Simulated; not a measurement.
**BaBiO3 (Pm-3m): charge-density difference against the sublattices**

A script is to give a charge-density difference against the sublattices; the system is BaBiO3 (Pm-3m).

Program: an electronic-structure code through its Python package. Level of theory: DFT LDA, plane waves, PAW. These are calculated values, not measurements.

## Step 1: Starting point

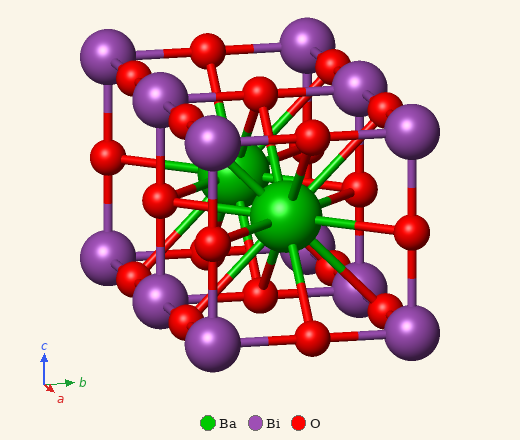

The structure that the script starts from, seen slightly off an axis (barium green, bismuth purple, oxygen red). 2×1×1 cells are drawn. Atoms on cell faces are repeated.

No structure file is read: the coordinates are typed or built in the script.

## Step 2: The script

The input, drho_babio3.py:

```python
# -*- coding: utf-8 -*-
"""Charge transfer in BaBiO3 from a density difference."""

import dft as az
import numpy as np

FUNCTIONAL = "lda"
WIDTH_EV = 0.05
ECUT = 460
KMESH = (5, 5, 5)

VECTORS = np.array([
    [4.428113, 0.0, 0.0],
    [0.0, 4.428113, 0.0],
    [0.0, 0.0, 4.428113],
])
SITES = [
    ("Ba", (0.5, 0.5, 0.5)),
    ("Bi", (0.0, 0.0, 0.0)),
    ("O", (0.0, 0.5, 0.0)),
    ("O", (0.5, 0.0, 0.0)),
    ("O", (0.0, 0.0, 0.5)),
]


def crystal_on(cell):
    crystal = az.Crystal(lattice=az.Lattice.of(cell))
    for symbol, position in SITES:
        crystal = crystal.atom(symbol, position)
    return crystal


def main():
    # same cell, cutoff and mesh for the crystal and its parts
    def solve(crystal):
        return (
            crystal.calculation()
            .functional(FUNCTIONAL)
            .occupations(az.OccupationsMethod.COLD, width=WIDTH_EV)
            .basis(ECUT, grid_basis="typed")
            .kpoints(*KMESH)
            .density()
            .run(threads=1)
        )


    whole = solve(crystal_on(VECTORS))
    difference = whole.density().channels[0].density_e_per_ang3.copy()
    binding = whole.report["free_energy_ev"]
    for element in ["Ba", "Bi", "O"]:
        part = az.Crystal(lattice=az.Lattice.of(VECTORS))
        for symbol, position in SITES:
            if symbol == element:
                part = part.atom(symbol, position)
        alone = solve(part)
        difference -= alone.density().channels[0].density_e_per_ang3
        binding -= alone.report["free_energy_ev"]
        print(f"{element} sublattice: {alone.report['n_electrons']:g} electrons, {alone.report['n_iterations']} iterations")

    voxel = abs(np.linalg.det(VECTORS)) / difference.size
    print(f"energy of the crystal less its unpolarised sublattices: {binding / len(SITES):.4f} eV/atom")
    print(f"net charge of the difference {difference.sum() * voxel:.5f} e, charge moved {0.5 * np.abs(difference).sum() * voxel:.3f} e")
    print(f"extremes {difference.min():.4f} and {difference.max():.4f} e/A^3")
    for (symbol, position) in SITES:
        index = tuple(int(round(p * n)) % n for p, n in zip(position, difference.shape))
        print(f"  change of the pseudo-density at the grid point nearest {symbol}: {difference[index]:+.4f} e/A^3")


if __name__ == "__main__":
    main()
```

## Step 3: Running it

The run is started by

```bash
python drho_babio3.py
```

The program printed:

```text
Ba sublattice: 10 electrons, 5 iterations
Bi sublattice: 15 electrons, 5 iterations
O sublattice: 18 electrons, 7 iterations
energy of the crystal less its unpolarised sublattices: -5.2996 eV/atom
net charge of the difference -0.00000 e, charge moved 1.355 e
extremes -0.1122 and 0.2321 e/A^3
  change of the pseudo-density at the grid point nearest Ba: -0.0118 e/A^3
  change of the pseudo-density at the grid point nearest Bi: +0.0434 e/A^3
  change of the pseudo-density at the grid point nearest O: +0.0050 e/A^3
  change of the pseudo-density at the grid point nearest O: +0.0050 e/A^3
  change of the pseudo-density at the grid point nearest O: +0.0050 e/A^3
```

Run time: 4 s. Hardware: 1 thread of Arm Neoverse V1, shared host; peak memory 0.4 GiB.

## Step 4: What the script built

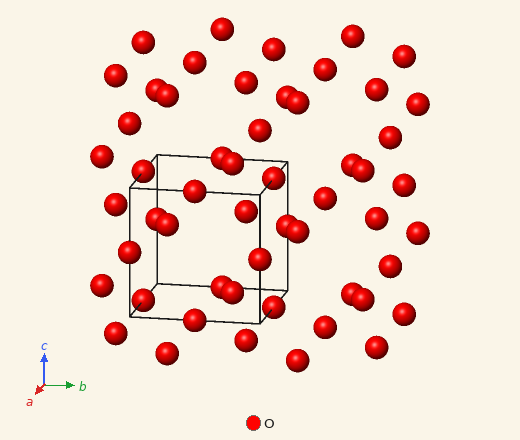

The cell of run 4 as the script built it (3 atoms; oxygen red).

## Step 5: What each run gave

The 4 runs, in the order started:

```
run            system  energy (eV/atom)  volume (Å³/atom)  SCF cycles  CPU time (s)
  1  BaBiO3 (5 atoms)        -3906.5555             17.37           6           1.4
  2       Ba (1 atom)        -5778.9897             86.83           5          0.48
  3       Bi (1 atom)       -12083.4134             86.83           5          0.53
  4       O (3 atoms)         -547.9589             28.94           7          0.58
```

Energies are free energies F = E - TS of the smeared occupations. Totals carry meaning only in balanced differences at one level of theory.

## Step 6: Results

```
                    quantity            value
                charge moved          1.355 e
crystal less its sublattices  -5.2996 eV/atom
               runs compared                4
```

**Reading.** All 4 runs converged (5 to 7 cycles). Reading the output:
- A cell with an odd number of electrons is run without spin, so a magnetic state may lie lower.
- For a metal this k-point mesh is coarse: forces and stresses can move by several per cent on a finer one, and energies by some meV an atom.
- Spin-orbit coupling, which matters for elements this heavy, is left out.
- The fields are valence quantities on the plane-wave grid; their values near the nuclei depend on the potentials.
- This cell is a computed structure, which may not be the phase found in nature.
- The fields are smooth valence densities, so values at the nuclei aren't all-electron ones; the sublattices are artificial, unpolarised references.
